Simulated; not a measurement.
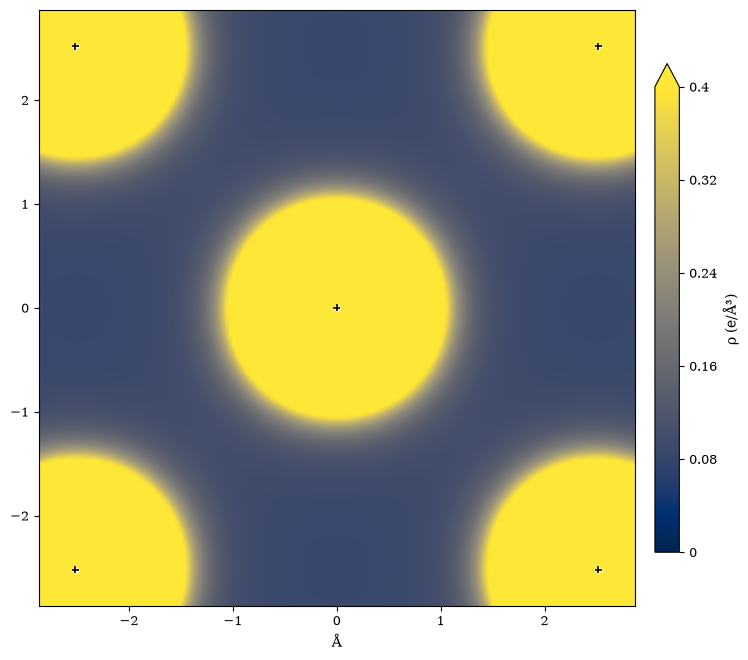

The valence pseudo-density on a plane through atoms (crosses mark nuclei in the plane).

Level of theory: DFT, LDA, PAW with the program's default frozen-core files, scalar-relativistic.

Candidates:
A. TaS2, a = 3.32 Å, b = 3.35 Å, c = 5.86 Å, α = 91.15°, β = 90.43°, γ = 119.13°. Space group P-1; changed on purpose from its base cell (equal xy, yz and zx shear strains of +2 %, PAW files); not relaxed (largest force 0.8 eV/Å); computed without spin polarisation.
B. Y, a = 5.04 Å, b = 5.04 Å, c = 5.04 Å, α = 90.00°, β = 90.00°, γ = 90.00°. Space group Fm-3m; computed pressure about −3 GPa in this cell; computed without spin polarisation.

> Which candidate gave the map?

Candidate B: Y on the (001) plane of the conventional cell, which holds Y. Y–Y (3.56 Å): ρ at the midpoint is about 0.1 e/Å³.

Time and hardware: of two timed runs behind this, the shorter needed 1.5 s of wall time and the longer 7 s, on one thread of Intel Xeon 6975P-C (Granite Rapids). The hosts were shared, and the program was a development build.
